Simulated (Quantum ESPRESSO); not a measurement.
**Single-point calculation of TaN**

- system: TaN (P-6m2, 2 atoms in the cell)
- method: Kohn-Sham DFT of a periodic cell, PBE, SG15 PBE 1.2, no spin polarisation (Quantum ESPRESSO 7.5)

The structure derives from an entry of the Crystallography Open Database.

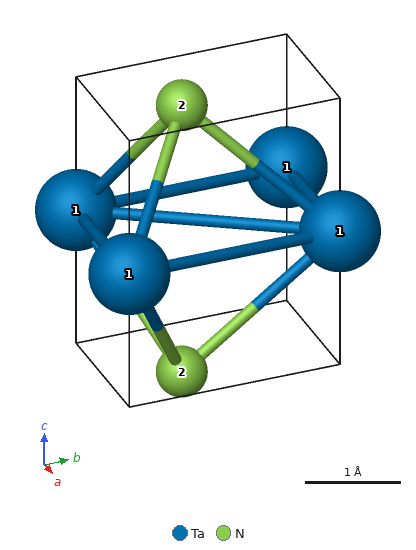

**Figure 1.** The input geometry (ball-and-stick view of the cell of the calculation, seen slightly off an axis; atoms are numbered from 1 in the order of the input). Near neighbours in the crystal (not all of them lie inside the picture): Ta has 6 N at 2.23 Å and 8 Ta at 2.88 to 2.94 Å; N has 6 Ta at 2.23 Å.

Results in brief:

- outcome: converged
- space group (tolerance 0.01 Å): P-6m2 (187)
- electrons treated: 32
- free energy: −7030.4718 eV
- Fermi energy: 29.442 eV
- gap on the k-point mesh: none (metallic)
- pressure: 5.02 GPa
- largest force (length of the vector): under 0.001 eV/Å
- hardware: 2 threads of Arm Neoverse V2, 24 GiB of memory available, shared host
- wall time: 4.2 s (CPU time 7.6 s)
- peak memory: 0.05 GiB

Notes:

Points of doubt noted for this run: coarse mesh. Spin–orbit coupling is left out, which matters for Ta. The k-point mesh may be coarse for a cell of this size, so the results may not be converged.

Input file:
```
&CONTROL
  calculation = 'scf'
  prefix = 'pwscf'
  outdir = './tmp'
  pseudo_dir = './pseudo'
  tprnfor = .true.
  tstress = .true.
  disk_io = 'nowf'
/
&SYSTEM
  ibrav = 0
  nat = 2
  ntyp = 2
  ecutwfc = 75
  nbnd = 24
  occupations = 'smearing'
  smearing = 'fd'
  degauss = 0.00367493
/
&ELECTRONS
  conv_thr = 4d-10
  electron_maxstep = 120
  mixing_beta = 0.5
/
ATOMIC_SPECIES
Ta   180.9479 Ta_ONCV_PBE-1.2.upf
N     14.0070 N_ONCV_PBE-1.2.upf
CELL_PARAMETERS angstrom
   2.9380000000    0.0000000000    0.0000000000
  -1.4690000000    2.5443826363    0.0000000000
   0.0000000000    0.0000000000    2.8830000000
ATOMIC_POSITIONS crystal
Ta     0.0000000000    0.0000000000    0.5000000000
N      0.6666666667    0.3333333333    0.0000000000
K_POINTS automatic
4 4 4 0 0 0
```

Command:
```bash
OMP_NUM_THREADS=2 pw.x -in pw.in > pw.out
```

Log:
```
This program is part of the open-source Quantum ESPRESSO suite
     for quantum simulation of materials; please cite
         "P. Giannozzi et al., J. Phys.:Condens. Matter 21 395502 (2009);
         "P. Giannozzi et al., J. Phys.:Condens. Matter 29 465901 (2017);
         "P. Giannozzi et al., J. Chem. Phys. 152 154105 (2020);
          URL
     in publications or presentations arising from this work. More details at

     Message from routine setup:
     using ibrav=0 with symmetry is DISCOURAGED, use correct ibrav instead

     G-vector sticks info
     --------------------
     sticks:   dense  smooth     PW     G-vecs:    dense   smooth      PW
     Sum         649     649    199                12823    12823    2159

     Using Slab Decomposition

     bravais-lattice index     =            0
     lattice parameter (alat)  =       5.5520  a.u.
     unit-cell volume          =     145.4372 (a.u.)^3
     number of atoms/cell      =            2
     number of atomic types    =            2
     number of electrons       =        32.00
     number of Kohn-Sham states=           24
     kinetic-energy cutoff     =      75.0000  Ry
     charge density cutoff     =     300.0000  Ry
     scf convergence threshold =      4.0E-10
     mixing beta               =       0.5000
     number of iterations used =            8  plain     mixing
     Exchange-correlation= PBE
                           (   1   4   3   4   0   0   0)

     celldm(1)=   5.552015  celldm(2)=   0.000000  celldm(3)=   0.000000
     celldm(4)=   0.000000  celldm(5)=   0.000000  celldm(6)=   0.000000

     crystal axes: (cart. coord. in units of alat)
               a(1) = (   1.000000   0.000000   0.000000 )
               a(2) = (  -0.500000   0.866025   0.000000 )
               a(3) = (   0.000000   0.000000   0.981280 )

     reciprocal axes: (cart. coord. in units 2 pi/alat)
               b(1) = (  1.000000  0.577350 -0.000000 )
               b(2) = (  0.000000  1.154701  0.000000 )
               b(3) = (  0.000000 -0.000000  1.019077 )

     PseudoPot. # 1 for Ta read from file:
     Ta_ONCV_PBE-1.2.upf
     Pseudo is Norm-conserving, Zval = 27.0
     Generated using ONCVPSP code by D. R. Hamann
     Using radial grid of  602 points,  8 beta functions with:
                l(1) =   0
                l(2) =   0
                l(3) =   1
                l(4) =   1
                l(5) =   2
                l(6) =   2
                l(7) =   3
                l(8) =   3

     PseudoPot. # 2 for N  read from file:
     N_ONCV_PBE-1.2.upf
     Pseudo is Norm-conserving, Zval =  5.0
     Generated using ONCVPSP code by D. R. Hamann
     Using radial grid of  602 points,  4 beta functions with:
                l(1) =   0
                l(2) =   0
                l(3) =   1
                l(4) =   1

     atomic species   valence    mass     pseudopotential
     Ta               27.00   180.94790     Ta( 1.00)
     N                 5.00    14.00700     N ( 1.00)

     12 Sym. Ops. (no inversion) found

   Cartesian axes

     site n.     atom                  positions (alat units)
         1        Ta     tau(   1) = (   0.0000000   0.0000000   0.4906399  )
         2        N      tau(   2) = (   0.5000000   0.2886751   0.0000000  )

     number of k points=    12  Fermi-Dirac smearing, width (Ry)=  0.0037
                       cart. coord. in units 2pi/alat
        k(    1) = (   0.0000000   0.0000000   0.0000000), wk =   0.0312500
        k(    2) = (   0.0000000   0.0000000   0.2547693), wk =   0.0625000
        k(    3) = (   0.0000000   0.0000000  -0.5095387), wk =   0.0312500
        k(    4) = (   0.0000000   0.2886751   0.0000000), wk =   0.1875000
        k(    5) = (   0.0000000   0.2886751   0.2547693), wk =   0.3750000
        k(    6) = (   0.0000000   0.2886751  -0.5095387), wk =   0.1875000
        k(    7) = (   0.0000000  -0.5773503   0.0000000), wk =   0.0937500
        k(    8) = (   0.0000000  -0.5773503   0.2547693), wk =   0.1875000
        k(    9) = (   0.0000000  -0.5773503  -0.5095387), wk =   0.0937500
        k(   10) = (   0.2500000   0.4330127   0.0000000), wk =   0.1875000
        k(   11) = (   0.2500000   0.4330127   0.2547693), wk =   0.3750000
        k(   12) = (   0.2500000   0.4330127  -0.5095387), wk =   0.1875000

     Dense  grid:    12823 G-vectors     FFT dimensions: (  32,  32,  32)

     Initial potential from superposition of free atoms

     starting charge      31.9080, renormalised to      32.0000
     Starting wfcs are random

     Self-consistent Calculation

     iteration #  1     ecut=    75.00 Ry     beta= 0.50
     Davidson diagonalization with overlap
     ethr =  1.00E-02,  avg # of iterations =  8.8

     total energy              =    -516.52360160 Ry
     estimated scf accuracy    <       0.48633045 Ry

     iteration #  2     ecut=    75.00 Ry     beta= 0.50
     Davidson diagonalization with overlap
     ethr =  1.52E-03,  avg # of iterations =  2.1

     total energy              =    -516.67437271 Ry
     estimated scf accuracy    <       0.30053940 Ry

     iteration #  3     ecut=    75.00 Ry     beta= 0.50
     Davidson diagonalization with overlap
     ethr =  9.39E-04,  avg # of iterations =  1.3

     total energy              =    -516.72954774 Ry
     estimated scf accuracy    <       0.00432801 Ry

     iteration #  4     ecut=    75.00 Ry     beta= 0.50
     Davidson diagonalization with overlap
     ethr =  1.35E-05,  avg # of iterations =  4.4

     total energy              =    -516.73011620 Ry
     estimated scf accuracy    <       0.00057279 Ry

     iteration #  5     ecut=    75.00 Ry     beta= 0.50
     Davidson diagonalization with overlap
     ethr =  1.79E-06,  avg # of iterations =  1.8

     total energy              =    -516.73014127 Ry
     estimated scf accuracy    <       0.00003954 Ry

     iteration #  6     ecut=    75.00 Ry     beta= 0.50
     Davidson diagonalization with overlap
     ethr =  1.24E-07,  avg # of iterations =  2.0

     total energy              =    -516.73014728 Ry
     estimated scf accuracy    <       0.00000333 Ry

     iteration #  7     ecut=    75.00 Ry     beta= 0.50
     Davidson diagonalization with overlap
     ethr =  1.04E-08,  avg # of iterations =  2.0

     total energy              =    -516.73014791 Ry
     estimated scf accuracy    <       0.00000030 Ry

     iteration #  8     ecut=    75.00 Ry     beta= 0.50
     Davidson diagonalization with overlap
     ethr =  9.34E-10,  avg # of iterations =  2.0

     total energy              =    -516.73014796 Ry
     estimated scf accuracy    <          3.6E-09 Ry

     iteration #  9     ecut=    75.00 Ry     beta= 0.50
     Davidson diagonalization with overlap
     ethr =  1.14E-11,  avg # of iterations =  2.8

     total energy              =    -516.73014796 Ry
     estimated scf accuracy    <          1.2E-09 Ry

     iteration # 10     ecut=    75.00 Ry     beta= 0.50
     Davidson diagonalization with overlap
     ethr =  3.85E-12,  avg # of iterations =  2.0

     End of self-consistent calculation

          k = 0.0000 0.0000 0.0000 (  1605 PWs)   bands (ev):

   -39.0381  -5.3426  -5.1079  -5.1079   9.2450   9.2450   9.2534   9.2534
     9.2722   9.3074   9.4101  11.8053  24.9450  24.9450  25.3596  26.5683
    31.7417  33.0784  33.0784  33.4963  33.4963  42.4913  45.7556  45.7556

          k = 0.0000 0.0000 0.2548 (  1599 PWs)   bands (ev):

   -39.0131  -5.8170  -5.0676  -5.0676   9.2355   9.2355   9.2424   9.2698
     9.2698   9.3223   9.4103  12.9296  22.5264  25.3770  25.3770  29.1947
    30.3168  30.3168  33.5312  34.1387  34.1387  43.4151  45.8086  47.7266

          k = 0.0000 0.0000-0.5095 (  1612 PWs)   bands (ev):

   -38.9881  -6.2575  -5.0270  -5.0270   9.2146   9.2266   9.2266   9.2862
     9.2862   9.3315   9.4105  14.4048  20.1859  25.7616  25.7616  29.4401
    29.4401  31.9159  32.8247  32.8247  37.7246  38.6033  45.8544  49.3367

          k = 0.0000 0.2887 0.0000 (  1597 PWs)   bands (ev):

   -39.0003  -5.6403  -5.2714  -5.2250   9.2293   9.2395   9.2482   9.2552
     9.2864   9.3483   9.3809  12.8763  22.6964  25.2825  25.7109  26.4423
    31.6750  32.9786  33.5076  34.4669  34.7816  42.6666  46.7551  47.2381

          k = 0.0000 0.2887 0.2548 (  1599 PWs)   bands (ev):

   -38.9760  -5.7221  -5.5679  -5.1804   9.2204   9.2478   9.2508   9.2613
     9.2653   9.3545   9.3819  13.4904  22.5764  24.0699  25.2262  27.7944
    31.3675  31.7336  33.8148  35.2280  36.9556  42.1387  46.5941  48.0778

          k = 0.0000 0.2887-0.5095 (  1588 PWs)   bands (ev):

   -38.9515  -6.1292  -5.5105  -5.1353   9.2039   9.2390   9.2415   9.2704
     9.2818   9.3595   9.3828  14.0895  21.5818  24.5034  24.6409  27.8864
    31.5137  32.7054  34.0011  34.8133  40.0934  40.8961  44.8614  48.4410

          k = 0.0000-0.5774 0.0000 (  1614 PWs)   bands (ev):

   -38.9624  -6.1321  -5.3398  -5.1993   9.2075   9.2337   9.2419   9.2654
     9.3016   9.3553   9.3853  14.0574  21.2483  24.3156  26.0753  26.3235
    32.5159  33.5373  34.6887  34.8044  36.9298  40.7946  45.3651  47.6403

          k = 0.0000-0.5774 0.2548 (  1586 PWs)   bands (ev):

   -38.9386  -6.0489  -5.6097  -5.2910   9.2060   9.2364   9.2572   9.2623
     9.2768   9.3573   9.3871  13.9855  21.3982  24.0597  24.8802  28.0640
    32.1647  33.9597  35.0562  35.5161  39.0745  40.9490  44.7159  46.0098

          k = 0.0000-0.5774-0.5095 (  1588 PWs)   bands (ev):

   -38.9147  -5.9975  -5.9638  -5.2416   9.1892   9.2559   9.2567   9.2568
     9.2754   9.3596   9.3888  13.7820  22.1903  23.3295  23.8258  29.1552
    33.6587  34.8604  35.5932  36.5512  39.7146  41.7495  43.0117  44.2470

          k = 0.2500 0.4330 0.0000 (  1598 PWs)   bands (ev):

   -38.9624  -5.9467  -5.5438  -5.1994   9.2156   9.2355   9.2423   9.2582
     9.2997   9.3510   9.3853  14.0840  21.8227  24.4698  24.5966  28.3791
    30.7455  31.1671  33.9311  36.3790  38.9107  42.8959  45.0013  48.2320

          k = 0.2500 0.4330 0.2548 (  1596 PWs)   bands (ev):

   -38.9386  -5.8714  -5.6086  -5.4865   9.2142   9.2430   9.2512   9.2557
     9.2749   9.3526   9.3869  14.0134  22.4914  23.1320  24.4414  28.4658
    31.8834  33.8551  34.3462  35.6709  39.5435  41.3226  44.4833  46.7976

          k = 0.2500 0.4330-0.5095 (  1576 PWs)   bands (ev):

   -38.9147  -5.9979  -5.7920  -5.4283   9.1990   9.2425   9.2567   9.2615
     9.2731   9.3541   9.3884  13.8681  21.9407  22.6815  25.3711  28.4526
    33.5630  34.5257  35.5375  36.5888  39.9749  41.2967  42.5898  43.0264

     the Fermi energy is    29.4424 ev

!    total energy              =    -516.73014797 Ry
     estimated scf accuracy    <          4.4E-11 Ry
     smearing contrib. (-TS)   =      -0.00017614 Ry
     internal energy E=F+TS    =    -516.72997183 Ry

     The total energy is F=E-TS. E is the sum of the following terms:
     one-electron contribution =    -126.90365577 Ry
     hartree contribution      =     102.31732060 Ry
     xc contribution           =     -45.81818241 Ry
     ewald contribution        =    -446.32545426 Ry

     convergence has been achieved in  10 iterations

     Forces acting on atoms (cartesian axes, Ry/au):

     atom    1 type  1   force =     0.00000000    0.00000000    0.00000000
     atom    2 type  2   force =    -0.00000000   -0.00000000    0.00000000

     Total force =     0.000000     Total SCF correction =     0.000000

     Computing stress (Cartesian axis) and pressure

          total   stress  (Ry/bohr**3)                   (kbar)     P=       50.22
   0.00035416  -0.00000000  -0.00000000           52.10       -0.00       -0.00
   0.00000000   0.00035416  -0.00000000            0.00       52.10       -0.00
  -0.00000000  -0.00000000   0.00031589           -0.00       -0.00       46.47

=------------------------------------------------------------------------------=
   JOB DONE.
=------------------------------------------------------------------------------=
```

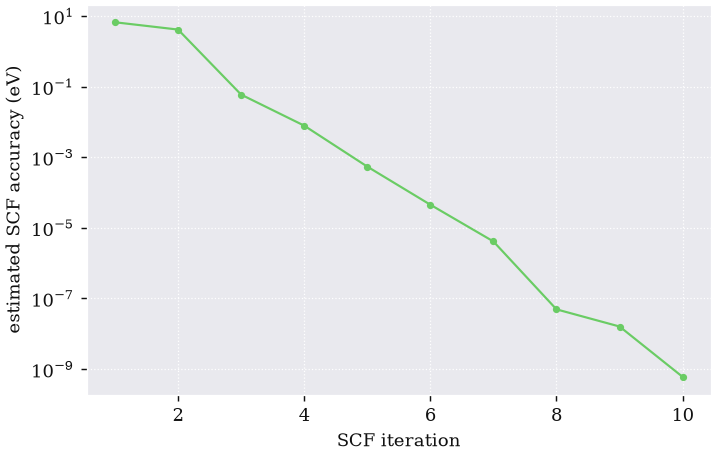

**Figure 2.** Convergence of the self-consistent field: estimated SCF accuracy against the iteration. The field takes 10 iterations in all.
